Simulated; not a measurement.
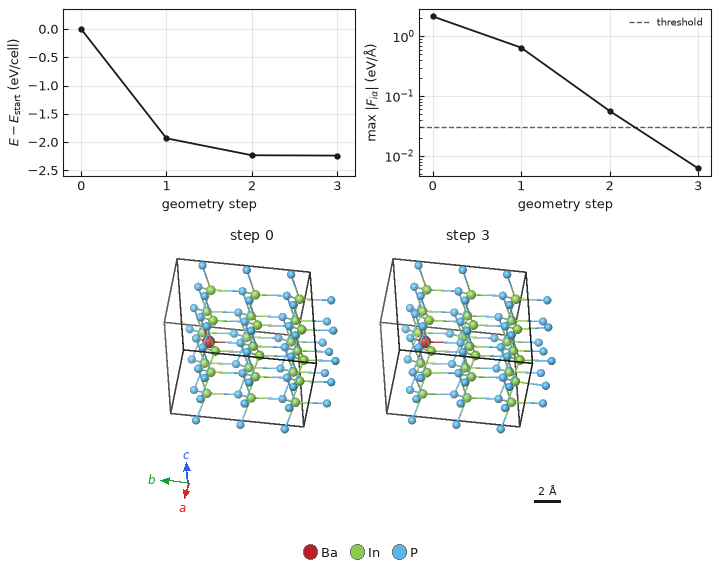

First and last geometry of a relaxation of a defect cell of composition BaIn26P27 (cell charge −1), with the history of the run. The picture is a ball-and-stick view of the cell of the calculation (origin shifted), seen from a free direction.

Level of theory: DFT, PBE, plane-wave PAW, default files, scalar-relativistic. Settings: plane-wave cutoff 420 eV; k-point mesh 2 × 2 × 2; occupations fermi dirac; smearing width 0.01 eV; no spin polarisation; atoms relaxed in a fixed cell; force threshold 0.03 eV/Å; at most 40 steps.

**What do the curves and the structures tell?**

It converged. The largest moves, 0.34 Å, are those of P atoms. By element the largest moves are P 0.34 Å, In 0.04 Å. Ba stays in place. The cell doesn't change. Some distances before and after: Ba–P 2.538 → 2.874 Å, In–P 2.538 → 2.468 Å, In–P 2.538 → 2.500 Å. Among the angles between lasting bonds that change: P–In–P 109.5° → 102.5°, Ba–P–In 109.5° → 102.8°, In–P–In 109.5° → 115.2°. After 3 geometry steps the energy has fallen by 2.239 eV per cell of the calculation. The largest force component goes from 2.2 to 0.0062 eV/Å. Cost: 110 s on 4 threads of Arm Neoverse V2, with other jobs on the host, peak memory 6.3 GiB.

```csv
step,"E − E(0), meV/atom","largest force component, eV/Å"
0,0.00,2.1635
1,-35.80,0.6486
2,-41.36,0.0567
3,-41.46,0.0062
```

Limits of the set-up: the cell is charged, on a uniform background, and energies carry no finite-size correction.
